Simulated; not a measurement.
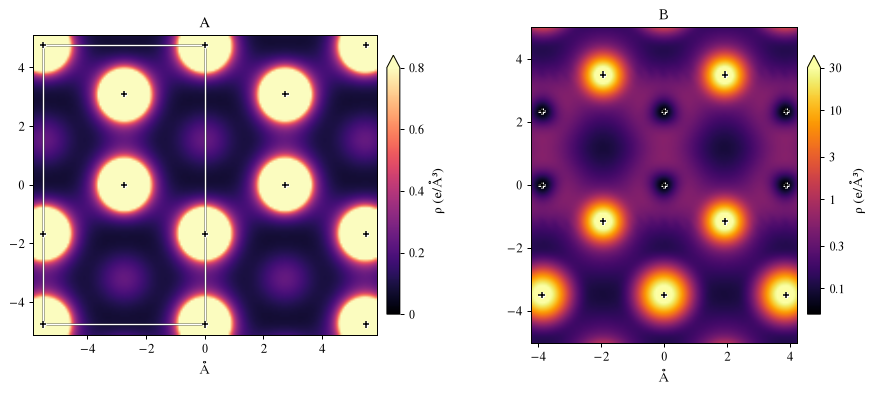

The valence charge density (pseudo) of 2 systems, each on a plane through atoms (crosses mark nuclei in the plane).

Method: DFT, PAW plane waves, PBE.

System 1: MnSn$_{2}$, the (110) plane of the conventional cell. Space group I4/mcm; computed pressure about −8 GPa in this cell; computed without spin polarisation.

System 2: LuCo$_{2}$Si$_{2}$, the (100) plane of the conventional cell. Space group I4/mmm; built by placing these elements on a known structure type; not relaxed (largest force 0.5 eV/Å); computed without spin polarisation.

Match each panel to its system.

Answer. Panel A is system 1, MnSn$_{2}$: the plane holds Sn. Sn–Sn (3.09 Å): the density is about 0.24 e/Å³ at the midpoint. Panel B is system 2, LuCo$_{2}$Si$_{2}$: the plane holds Si, Co and Lu. Co–Si (2.27 Å): ρ is about 0.51 e/Å³ halfway.

Timing: of two timed runs behind this (inputs of 5 to 6 atoms), the shorter needed 61 s of wall time and the longer 67 s, on one thread of Arm Neoverse V2 or Intel Xeon Platinum 8488C (Sapphire Rapids). The hosts were shared, so the times are rough. The program was a development build.
